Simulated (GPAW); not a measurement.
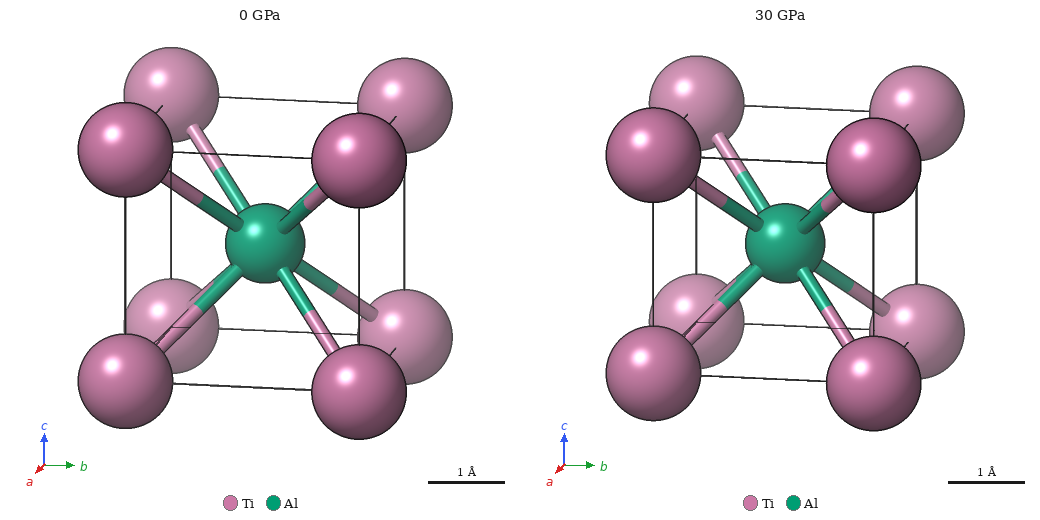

TiAl, caesium chloride (CsCl, B2) type, space group Pm-3m (No. 221), relaxed (cell and atoms) under a series of hydrostatic pressures; the conventional cell is drawn at the lowest and the highest, to one scale (sticks follow a distance rule). The start was a structure listed in the Materials Project. It needn't be the stable form of this composition.

Alike in all runs: GPAW 26.7.0; functional PBEsol; potentials PAW data sets generated in the run's folder for this functional; cutoff 600 eV; k mesh 8 × 8 × 8 on the run's cell of 2 atoms; occupations fermi-dirac, width 0.05 eV; no spin polarisation; no spin-orbit coupling.

| pressure (GPa) | volume (Å³/atom) | a (Å) |
| --- | --- | --- |
| 0.0 | 15.720 | 3.156 |
| 2.1 | 15.458 | 3.139 |
| 5.0 | 15.132 | 3.116 |
| 10.0 | ? | ? |
| 19.8 | 13.830 | 3.024 |
| 30.0 | 13.174 | 2.976 |

Fit a third-order Birch-Murnaghan equation to the rows given and use it to fill in the volume that is left out.

The fit gives V0 = 15.73 Å³/atom, B0 = 120 GPa and B0′ = 3.9, which puts the volume at 10.0 GPa at 14.63 Å³/atom. The run gave volume 14.634 Å³/atom; a 3.082 Å.

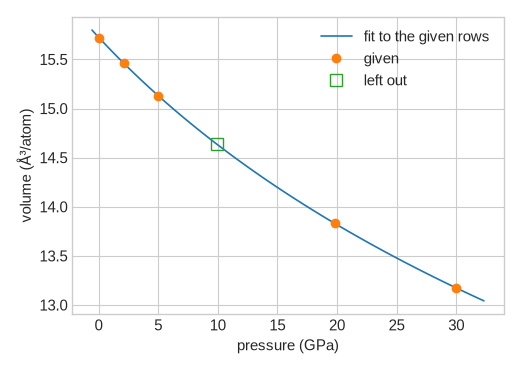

Volume against pressure, with the fit. The structure was kept in its own symmetry, so a change to another phase within this range wouldn't be seen.

Caveat: the grids may change between steps.

Timing: 6 timed runs behind this (PBEsol cell relaxation; inputs of 2 atoms) took 54 to 85 s of wall time each (median 69 s), on one thread of Arm Neoverse N1. The hosts were shared with other jobs, which can slow a run.
